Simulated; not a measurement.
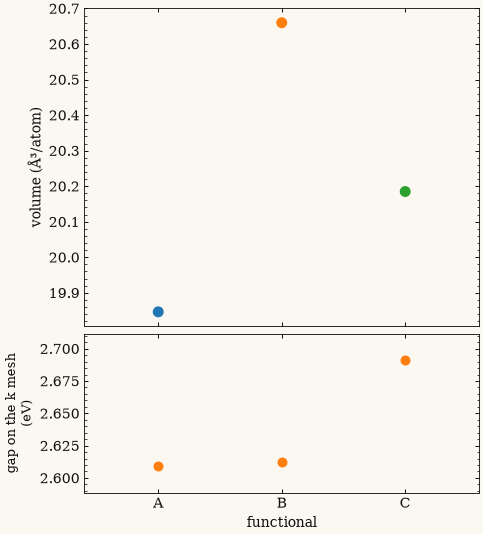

The figure shows the volume by functional, with the gap on the k mesh below, for SrO, space group P6_3mc (No. 186). The labels are replaced by letters. In alphabetical order the cases are: PBE; PBE+D3(BJ); PBEsol.

Starting cell:
```yaml
crystal:
  lattice:
    - [4.27547, 0.00000, 0.00000]
    - [-2.13773, 3.70266, 0.00000]
    - [0.00000, 0.00000, 5.15559]
  atoms:
    - { symbol: Sr, position: [0.33333, 0.66667, 0.93813] }
    - { symbol: Sr, position: [0.66667, 0.33333, 0.43813] }
    - { symbol: O, position: [0.33333, 0.66667, 0.43687] }
    - { symbol: O, position: [0.66667, 0.33333, 0.93687] }
```

How it was computed, with an electronic-structure code: volume and cell lengths of one structure relaxed by several density functionals; plane waves with PAW datasets, Γ-centred k mesh. All runs: no spin polarisation.

```tsv
setting	value
occupations	Gaussian
smearing width	0.02 eV
```

The space group named is that of the starting cell.

Which letter stands for which functional?

Answer. A: PBEsol (19.8 Å³/atom); B: PBE (20.7 Å³/atom); C: PBE+D3(BJ) (20.2 Å³/atom).

Limits of the calculation: structure snapped to symmetry.

Run times: 3 of the runs behind this (inputs of 4 atoms) needed 11 to 24 s of wall time each, on 1 to 4 threads of Arm Neoverse V1 or Intel Xeon 6975P-C (Granite Rapids). The hosts were shared, and the program was a development build.
